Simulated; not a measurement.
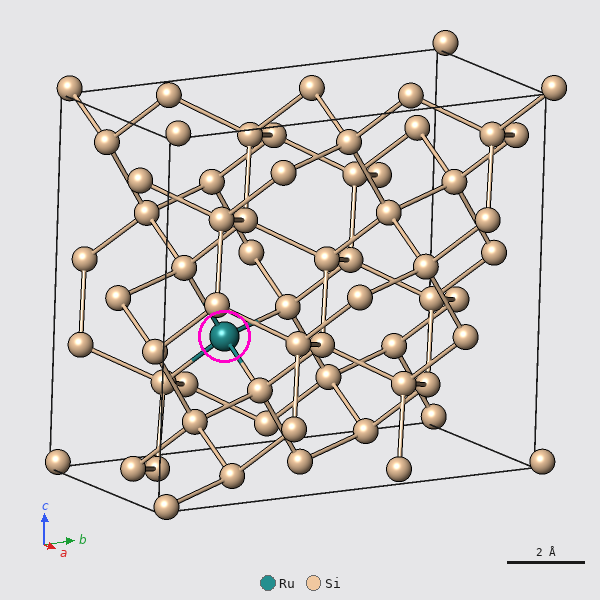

View slightly off an axis, drawn as a ball-and-stick model. The parallelepiped is the supercell. The host is Si, in a cell of 48 sites, and the cell is neutral. A ring marks the defect's site.

### What defect is present?

Ruthenium on a silicon site (a substitutional impurity). It is bonded to four Si in a tetrahedral arrangement at about 2.3 Å.

Electronic-structure method: unnamed code, DFT PBE, scalar-relativistic, plane waves, PAW. Parameters: E_cut = 420 eV, a 2×2×2 k-point grid, Gaussian smearing of 0.02 eV, collinear spins.

### Does the calculation give a net moment?

No net moment in this solution.

The atoms were relaxed in the host's cell with DFT PBE, scalar-relativistic, plane waves, PAW.

Timing: the PBE relaxation behind this (48 atoms in its input) took 79 s of wall time on 4 threads of Arm Neoverse V1, with a peak memory of 2.9 GiB. The machine was shared, so the time is rough. The program was a development build.
